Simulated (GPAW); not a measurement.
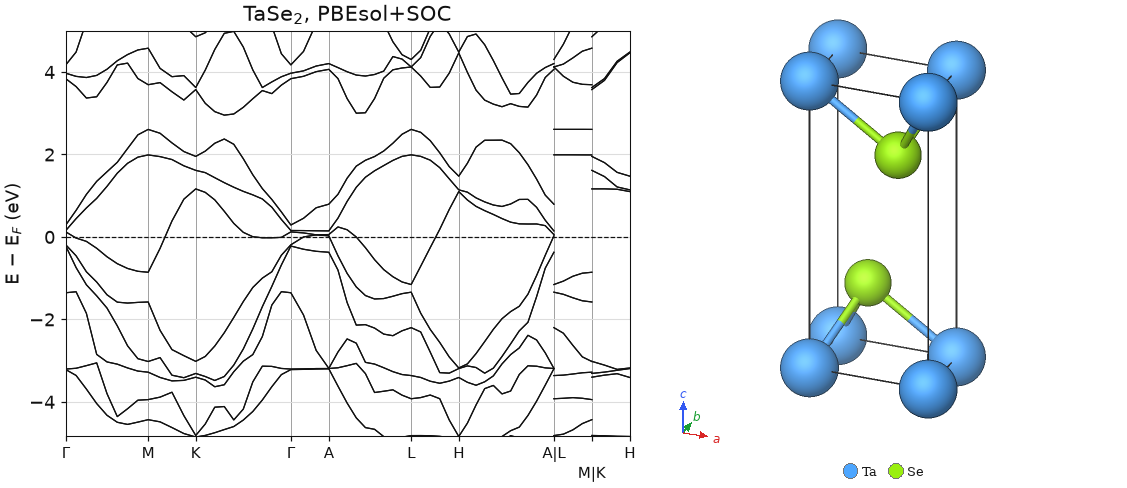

Band structure, beside the structure. Energies are counted from the Fermi level.

Input of the run:

```python
import numpy as np
from ase import Atoms
from ase.dft.bandgap import bandgap
from ase.io import write
from ase.units import GPa
from gpaw import GPAW, PW, setup_paths
from gpaw.spinorbit import soc_eigenstates

setup_paths.insert(0, '.')

atoms = Atoms(['Ta', 'Se', 'Se'],
              cell=[[3.5098476785, 0.0, 0.0],
                    [-1.7549238393, 3.039617253, 0.0],
                    [0.0, 0.0, 6.59959885]],
              scaled_positions=[[0.0, 0.0, 0.0],
                                [0.3333333333, 0.6666666667, 0.24660727],
                                [0.6666666667, 0.3333333333, 0.75339273]],
              pbc=True)

calc = GPAW(mode=PW(600),
            xc='PBEsol',
            kpts={'size': (9, 9, 4), 'gamma': True},
            occupations={'name': 'fermi-dirac', 'width': 0.05},
            nbands=25,
            convergence={'density': 1e-05, 'energy': 1e-05},
            maxiter=150,
            txt='gpaw.txt')
atoms.calc = calc
energy = atoms.get_potential_energy()
forces = atoms.get_forces()
stress = atoms.get_stress()
calc.write('gs.gpw')
write('result.traj', atoms)
print(f'Energy: {energy:.6f} eV')
print('Forces (eV/A):')
print(forces.round(4))
print('Stress (GPa):', (stress / GPa).round(3))
print('Fermi level:', round(calc.get_fermi_level(), 4), 'eV')
print(f'Gap: {bandgap(calc)[0]:.4f} eV, direct: {bandgap(calc, direct=True)[0]:.4f} eV')

path = atoms.cell.bandpath('GMKGALHA,LM,KH', npoints=60, eps=1e-4)
bs_calc = calc.fixed_density(kpts=path, symmetry='off', nbands=41,
                             convergence={'bands': 'CBM+6.0', 'eigenstates': 1e-6}, txt='bands.txt')
bs = bs_calc.band_structure()
bs.write('bs.json')
print(f'Gap on the path: {bandgap(bs_calc)[0]:.4f} eV')

soc = soc_eigenstates(bs_calc, theta=90, phi=0)
np.savetxt('soc_bands.dat', soc.eigenvalues(), fmt='%.4f')
mesh = soc_eigenstates('gs.gpw', theta=90, phi=0)
np.savetxt('soc_mesh.dat', mesh.eigenvalues(), fmt='%.4f')
print('Fermi level with spin-orbit coupling:', round(mesh.fermi_level, 4), 'eV')
```

System: CdI2-type TaSe₂, space group P-3m1, 3 atoms in the cell.

Computed with GPAW: PBEsol, PAW data sets generated in the run's folder for this functional, spin-orbit coupling, no magnetisation, 9×9×4 k mesh, 600 eV cutoff, Fermi-Dirac smearing of 0.05 eV.

Metal, semiconductor or insulator?

Answer. A metal: bands cross the Fermi level along this path.

Which levels at L lie nearest to the Fermi level?

Answer. At L the nearest levels lie 1.16 eV below and 1.99 eV above the Fermi level.

Spin-orbit coupling was added after a scalar SCF, so levels and gaps hold it while energy, forces, pressure and moments don't. This program's spin-orbit splittings come out too wide for heavy elements. The cell is a database's computed one. Bands are joined in order of energy, so crossings between the computed points show as kinks or gaps.

Timing: the PBEsol band structure behind this (3 atoms in its input) took 71 s on one thread of Intel Xeon Platinum 8375C (Ice Lake). The host was shared, so the time is rough.
